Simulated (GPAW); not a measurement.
# HoBi (Fm-3m) in GPAW: convergence with convergence criteria

Aim: find how far convergence criteria must go before the results for HoBi settle, at PBE. This setting moves, with any that are tied to it; all else stays.

Everything below comes from runs of GPAW 26.7.0. Logs are shortened: lines on timing, memory, paths and dates and some standing lists are left out, and cuts for length are marked. The log counts tension as positive stress, the text compression.

## (1) The crystal as given

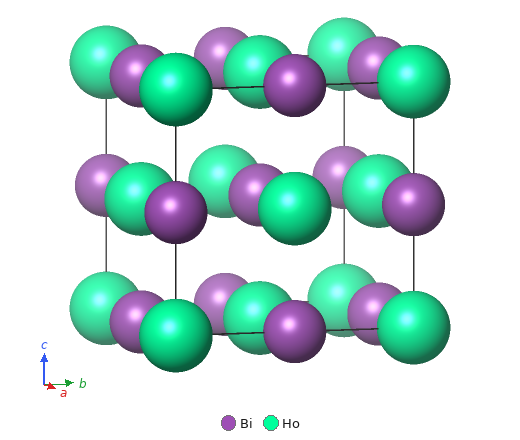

The structure, seen slightly off an axis (bismuth purple, holmium green).

## (2) With convergence criteria density=0.001 energy=0.01 eigenstates=0.0001

run.py reads:

```python
from ase.dft.bandgap import bandgap
from ase.io import read, write
from ase.units import GPa
from gpaw import GPAW, PW

atoms = read('POSCAR')
atoms.set_initial_magnetic_moments([0.0, 4.0])

calc = GPAW(mode=PW(800),
            xc='PBE',
            kpts={'size': (6, 6, 6), 'gamma': True},
            occupations={'name': 'fermi-dirac', 'width': 0.05},
            nbands=33,
            convergence={'density': 0.001, 'energy': 0.01, 'eigenstates': 0.0001},
            maxiter=100,
            txt='gpaw.txt')
atoms.calc = calc
energy = atoms.get_potential_energy()
forces = atoms.get_forces()
stress = atoms.get_stress()
calc.write('gs.gpw')
write('result.traj', atoms)
print(f'Energy: {energy:.6f} eV')
print('Forces (eV/A):')
print(forces.round(4))
print('Stress (GPa):', (stress / GPa).round(3))
print('Moments:', calc.get_magnetic_moments().round(3))
print('Fermi level:', round(calc.get_fermi_level(), 4), 'eV')
print(f'Gap: {bandgap(calc)[0]:.4f} eV, direct: {bandgap(calc, direct=True)[0]:.4f} eV')
```

POSCAR reads:

```
HoBi
1.0
    0.0000000000      3.1140000000      3.1140000000
    3.1140000000      0.0000000000      3.1140000000
    3.1140000000      3.1140000000      0.0000000000
Bi Ho
1 1
Direct
    0.5000000000      0.5000000000      0.5000000000
    0.0000000000      0.0000000000      0.0000000000
```

Potentials or basis: GPAW PAW data sets (gpaw-data 1.2.1), pw.

Run with:

```sh
$ OMP_NUM_THREADS=1 python run.py
```

It took 2.3 min on 1 thread of Arm Neoverse N1, shared host; peak memory 0.28 GiB.

Results:

| Property | Result |
| --- | --- |
| Free energy | -10.0149 eV |
| Pressure | 4.3 GPa |
| Band gap on the k mesh | none (metal or under the smearing width) |
| Net moment | 3.68 μB per cell |
| Site moments | Bi +0.02; Ho +3.56 μB |

## (3) With convergence criteria default

Edit run.py of step 2 so:

```diff
@@ -13,3 +13,2 @@
             nbands=33,
-            convergence={'density': 0.001, 'energy': 0.01, 'eigenstates': 0.0001},
             maxiter=100,
```

POSCAR is that of step 2.

Potentials or basis: GPAW PAW data sets (gpaw-data 1.2.1), pw.

Run with:

```sh
$ OMP_NUM_THREADS=1 python run.py
```

Wall time 3 min (1 thread of Arm Neoverse N1, shared host); peak memory 0.28 GiB.

Results (log left out):

| Quantity | Value |
| --- | --- |
| Free energy | -10.0149 eV |
| Pressure | 4.3 GPa |
| Band gap on the k mesh | none (metal or under the smearing width) |
| Net moment | 3.69 μB per cell |
| Site moments | Bi +0.02; Ho +3.56 μB |

## (4) With convergence criteria density=1e-05 energy=1e-05

Edit run.py of step 3 so:

```diff
@@ -13,2 +13,3 @@
             nbands=33,
+            convergence={'density': 1e-05, 'energy': 1e-05},
             maxiter=100,
```

POSCAR is that of step 3.

Run with:

```sh
$ OMP_NUM_THREADS=1 python run.py
```

Run time: 3.4 min. Hardware: 1 thread of Arm Neoverse N1, shared host; peak memory 0.28 GiB.

The run converged. Its results:

| Quantity | Value |
| --- | --- |
| Free energy | -10.0149 eV |
| Pressure | 4.3 GPa |
| Band gap on the k mesh | none (metal or under the smearing width) |
| Net moment | 3.69 μB per cell |
| Site moments | Bi +0.02; Ho +3.56 μB |

## (5) With convergence criteria density=1e-05 forces=0.0001

Edit run.py of step 4 so:

```diff
@@ -13,3 +13,3 @@
             nbands=33,
-            convergence={'density': 1e-05, 'energy': 1e-05},
+            convergence={'density': 1e-05, 'forces': 0.0001},
             maxiter=100,
```

POSCAR is that of step 4.

Run with:

```sh
$ OMP_NUM_THREADS=1 python run.py
```

Run time: 3.6 min. Hardware: 1 thread of Arm Neoverse N1, shared host; peak memory 0.28 GiB.

It converged, with:

```yaml
Free_energy: -10.0149 eV
Pressure: 4.3 GPa
Band_gap_on_the_k_mesh: none (metal or under the smearing width)
Net_moment: 3.69 μB per cell
Site_moments: Bi +0.02; Ho +3.56 μB
```

## (6) With convergence criteria density=1e-06 energy=1e-06 eigenstates=1e-10

Edit run.py of step 5 so:

```diff
@@ -13,3 +13,3 @@
             nbands=33,
-            convergence={'density': 1e-05, 'forces': 0.0001},
+            convergence={'density': 1e-06, 'energy': 1e-06, 'eigenstates': 1e-10},
             maxiter=100,
```

POSCAR is that of step 5.

Potentials or basis: GPAW PAW data sets (gpaw-data 1.2.1), pw.

Run with:

```sh
$ OMP_NUM_THREADS=1 python run.py
```

gpaw.txt:

```text
__  _  _
 | _ |_)|_||  |
 |__||  | ||/\| - 26.7.0

Input parameters:
  mode=PW(ecut=800.0),
  convergence={'density': 1e-06, 'energy': 1e-06, 'eigenstates': 1e-10},
  kpts=MonkhorstPack(size=(6, 6, 6), gamma=True),
  maxiter=100,
  nbands=33,
  occupations=Occupations(name='fermi-dirac', width=0.05),
  xc=XC(name='PBE')

Diagonalizing LCAO Hamiltonian
Converting LCAO to pw mode

                Bi

       Ho

Atoms  # Å, Bohr magnetons
|   | symbol |        x |        y |        z |    initial magnetic moments |
|---|--------|----------|----------|----------|-----------------------------|
| 0 |     Bi | 3.114000 | 3.114000 | 3.114000 | ( 0.0000,  0.0000,  0.0000) |
| 1 |     Ho | 0.000000 | 0.000000 | 0.000000 | ( 0.0000,  0.0000,  4.0000) |

Unit cell  # Å
| periodic |        x |        y |        z |  lengths |    angles |
|----------|----------|----------|----------|----------|-----------|
|      yes | 0.000000 | 3.114000 | 3.114000 | 4.403861 | 60.000000 |
|      yes | 3.114000 | 0.000000 | 3.114000 | 4.403861 | 60.000000 |
|      yes | 3.114000 | 3.114000 | 0.000000 | 4.403861 | 60.000000 |

Number of symmetries: 48
Symmetry operations  # r_c * U_cc + t_c -> r_c
|    | kind |            matrix            |
|----|------|------------------------------|
|  0 |  σ   |  1, 0, 0,  1, 0,-1,  1,-1, 0 |
|  1 |  C2  |  1, 0, 0,  1,-1, 0,  1, 0,-1 |
|  2 |  E   |  1, 0, 0,  0, 1, 0,  0, 0, 1 |
|  3 |  σ   |  1, 0, 0,  0, 0, 1,  0, 1, 0 |
|  4 |  C4  |  1, 0,-1,  1, 0, 0,  1,-1, 0 |
|  5 |  S6  |  1, 0,-1,  1,-1, 0,  1, 0, 0 |
|  6 |  σ   |  1, 0,-1,  0, 1,-1,  0, 0,-1 |
|  7 |  C3  |  1, 0,-1,  0, 0,-1,  0, 1,-1 |
|  8 |  S6  |  1,-1, 0,  1, 0, 0,  1, 0,-1 |
|  9 |  C4  |  1,-1, 0,  1, 0,-1,  1, 0, 0 |
| 10 |  C3  |  1,-1, 0,  0,-1, 1,  0,-1, 0 |
| 11 |  σ   |  1,-1, 0,  0,-1, 0,  0,-1, 1 |
| 12 |  σ   |  0, 1, 0,  1, 0, 0,  0, 0, 1 |
| 13 |  C4  |  0, 1, 0,  0, 1,-1, -1, 1, 0 |
| 14 |  C3  |  0, 1, 0,  0, 0, 1,  1, 0, 0 |
| 15 |  S6  |  0, 1, 0, -1, 1, 0,  0, 1,-1 |
| 16 |  C2  |  0, 1,-1,  1, 0,-1,  0, 0,-1 |
| 17 |  σ   |  0, 1,-1,  0, 1, 0, -1, 1, 0 |
| 18 |  S4  |  0, 1,-1,  0, 0,-1,  1, 0,-1 |
| 19 |  C4  |  0, 1,-1, -1, 1, 0,  0, 1, 0 |
| 20 |  C3  |  0, 0, 1,  1, 0, 0,  0, 1, 0 |
| 21 |  σ   |  0, 0, 1,  0, 1, 0,  1, 0, 0 |
| 22 |  S6  |  0, 0, 1,  0,-1, 1, -1, 0, 1 |
| 23 |  C4  |  0, 0, 1, -1, 0, 1,  0,-1, 1 |
| 24 |  S4  |  0, 0,-1,  1, 0,-1,  0, 1,-1 |
| 25 |  C3  |  0, 0,-1,  0, 1,-1,  1, 0,-1 |
| 26 |  C2  |  0, 0,-1,  0,-1, 0, -1, 0, 0 |
| 27 |  S6  |  0, 0,-1, -1, 0, 0,  0,-1, 0 |
| 28 |  S4  |  0,-1, 1,  1,-1, 0,  0,-1, 0 |
| 29 |  C4  |  0,-1, 1,  0, 0, 1, -1, 0, 1 |
| 30 |  C2  |  0,-1, 1,  0,-1, 0,  1,-1, 0 |
| 31 |  σ   |  0,-1, 1, -1, 0, 1,  0, 0, 1 |
| 32 |  C3  |  0,-1, 0,  1,-1, 0,  0,-1, 1 |
| 33 |  S6  |  0,-1, 0,  0, 0,-1, -1, 0, 0 |
| 34 |  S4  |  0,-1, 0,  0,-1, 1,  1,-1, 0 |
| 35 |  C2  |  0,-1, 0, -1, 0, 0,  0, 0,-1 |
| 36 |  C2  | -1, 1, 0,  0, 1, 0,  0, 1,-1 |
| 37 |  S6  | -1, 1, 0,  0, 1,-1,  0, 1, 0 |
| 38 |  S4  | -1, 1, 0, -1, 0, 1, -1, 0, 0 |
[... 109 lines left out ...]
Reference energy: -928155.342465  # eV

eigensolver:
  PPCG
  Converge bands: occupied
  niter=2

density mixing:
  MSR1-Mixer
  Pratt-step length: 0.05
  Maximum mixing coefficient: 0.75
  Old densities: 10
  SVD Regularization: 0.005
  Good broyden scale: 1.0
  Trust region scale: 1.0
  Backstep threshold: 4.0
  History deletion threshold: 6.0
  Fourier metric: weight=20.0, sigma=0.015

occupation numbers:
  Fermi-Dirac:
    width: 0.0500  # eV

poisson solver:
  ecut: 6400.0  # eV

xc functional:
  name: PBE with 2 nearest neighbor stencil

convergence criteria:
- Maximum integral of absolute [dens]ity change: 1e-06 electrons / valence electron
- Maximum [total energy] change in last 3 cyles: 1e-06 eV / valence electron
- Maximum integral of absolute [eigenst]ate change: 1e-10 eV^2 / valence electron
maximum number of iterations: 100

SCF iterations
|iter     | |      energy | eigst |  dens |  magmom |
|---------|-|-------------|-------|-------|---------|
|iter:   1| |  -25.297703 | +0.11 |       |  +3.8302|
|iter:   2| |  -10.075927 | -1.01 | -0.51 |  +3.6439|
|iter:   3| |   -9.920517 | -2.12 | -1.27 |  +3.6128|
|iter:   4| |   -9.891299 | -3.41 | -1.27 |  +3.6247|
|iter:   5| |   -9.918235 | -2.58 | -1.39 |  +3.6604|
|iter:   6| |   -9.914054 | -3.40 | -1.73 |  +3.6805|
|iter:   7| |   -9.912902 | -3.68 | -1.99 |  +3.6811|
|iter:   8| |   -9.913318 | -4.46 | -2.40 |  +3.6784|
|iter:   9| |   -9.913354 | -4.75 | -2.69 |  +3.6803|
|iter:  10| |   -9.913444 | -6.11 | -3.38 |  +3.6837|
|iter:  11| |   -9.913522 | -6.46 | -3.75 |  +3.6858|
|iter:  12| |   -9.913552 | -7.13 | -4.29 |  +3.6860|
|iter:  13| |   -9.913569 | -7.73 | -4.41 |  +3.6861|
|iter:  14| |   -9.913576c| -7.96 | -4.53 |  +3.6861|
|iter:  15| |   -9.913577c| -9.11 | -4.94 |  +3.6861|
|iter:  16| |   -9.913579c| -9.24 | -5.24 |  +3.6860|
|iter:  17| |   -9.913578c|-10.91c| -5.80 |  +3.6860|
|iter:  18| |   -9.913578c|-10.49c| -6.25c|  +3.6860|

Converged in 18 steps
Energy contributions relative to reference atoms: (reference = -928155.342465)

Energy contributions:
  Kinetic:         -35.401308
  Coulomb:          32.813547
  Zero:             -0.450151
  External:          0.000000
  Xc:               -6.774343
  Entropy:          -0.202646
  Spinorbit:         0.000000
  ----------------------------
  Free energy:     -10.014901
  Extrapolated:     -9.913578

dipole moment: (-31.744256, -31.744256, -31.744256)  # |e|*Ang

Total magnetic moment: (0.000000, 0.000000, 3.685959)

Local magnetic moments
|        x |        y |        z |
|----------|----------|----------|
| 0.000000 | 0.000000 | 0.017806 |  # Bi   0
| 0.000000 | 0.000000 | 3.562460 |  # Ho   1

Fermi level: 7.559
Eigenvalues  # (at kpt = [0.000, 0.000, 0.000])
| band index |      eig [eV] | occ [0-1] |      eig [eV] | occ [0-1] |
|------------|---------------|-----------|---------------|-----------|
|          0 |       -40.431 |     1.000 |       -38.869 |     1.000 |
|        ... |               |           |               |           |
|          8 |       -14.279 |     1.000 |       -14.218 |     1.000 |
|          9 |        -3.341 |     1.000 |        -3.284 |     1.000 |
|         10 |         4.683 |     1.000 |         7.256 |     0.998 |
|         11 |         4.683 |     1.000 |         7.256 |     0.998 |
|         12 |         4.683 |     1.000 |         7.256 |     0.998 |
|         13 |         4.848 |     1.000 |         7.487 |     0.807 |
|         14 |         4.848 |     1.000 |         7.578 |     0.405 |
|         15 |         4.848 |     1.000 |         7.578 |     0.405 |
|         16 |         4.903 |     1.000 |         7.578 |     0.405 |
|         17 |         9.063 |     0.000 |         9.386 |     0.000 |
|         18 |         9.063 |     0.000 |         9.386 |     0.000 |
|         19 |         9.063 |     0.000 |         9.386 |     0.000 |
|         20 |         9.554 |     0.000 |         9.804 |     0.000 |
|         21 |         9.554 |     0.000 |         9.804 |     0.000 |
|         22 |         9.554 |     0.000 |         9.804 |     0.000 |
|        ... |               |           |               |           |
|         32 |        21.055 |     0.000 |        21.432 |     0.000 |

No gap
No difference between direct/indirect transitions

Forces  # eV/Ang
|        x |        y |        z |
|----------|----------|----------|
|  0.00000 | -0.00000 | -0.00000 |  # Bi   0
| -0.00000 |  0.00000 |  0.00000 |  # Ho   1

Stress tensor  # eV/Ang^3
|         x |         y |         z |
|-----------|-----------|-----------|
| -0.027082 | -0.000000 | -0.000000 |
| -0.000000 | -0.027082 |  0.000000 |
| -0.000000 |  0.000000 | -0.027082 |

# Writing to gs.gpw (mode='')
```

stdout:

```text
Energy: -9.913578 eV
Forces (eV/A):
[[ 0. -0. -0.]
 [-0.  0.  0.]]
Stress (GPa): [-4.339 -4.339 -4.339  0.    -0.    -0.   ]
Moments: [0.018 3.562]
Fermi level: 7.5586 eV
Gap: 0.0000 eV, direct: 0.0000 eV
```

It took 3.9 min on 1 thread of Arm Neoverse N1, shared host; peak memory 0.28 GiB.

What came out:

```yaml
Free_energy: -10.0149 eV
Pressure: 4.3 GPa
Band_gap_on_the_k_mesh: none (metal or under the smearing width)
Net_moment: 3.69 μB per cell
Site_moments: Bi +0.02; Ho +3.56 μB
```

## (7) The series at a glance

| convergence criteria | energy less the tightest run, at zero smearing (meV/atom) | SCF cycles | CPU time (s) | peak memory (GiB) |
| --- | --- | --- | --- | --- |
| density=0.001 energy=0.01 eigenstates=0.0001 | 0.07 | 10 | 140 | 0.28 |
| default | 0.00 | 13 | 180 | 0.28 |
| density=1e-05 energy=1e-05 | 0.00 | 16 | 200 | 0.28 |
| density=1e-05 forces=0.0001 | 0.00 | 17 | 220 | 0.28 |
| density=1e-06 energy=1e-06 eigenstates=1e-10 | 0.00 | 18 | 230 | 0.28 |

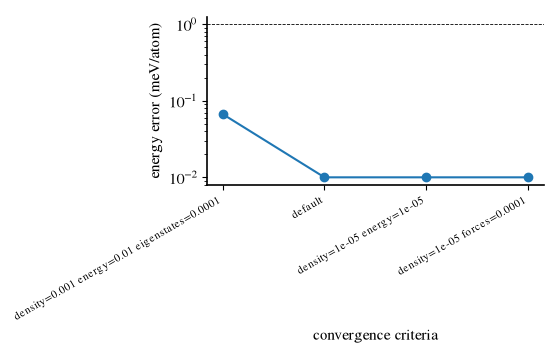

Size of the energy error against the tightest run, which is left out; errors under 0.01 meV/atom are drawn at 0.01, and the dashed line marks 1 meV/atom.

Against the tightest run, the energy stays within 1 meV/atom from density=0.001 energy=0.01 eigenstates=0.0001 on. The tightest run that finished is the yardstick and may itself not be fully converged.

Caveats: one-centre terms of the f shell are cut off; the magnetic or orbital state may not be the lowest; spin-orbit coupling is left out, which moves the levels of the heavy elements; without U or exact exchange the open f shell lies at the Fermi level, which spoils levels, moments and volumes.
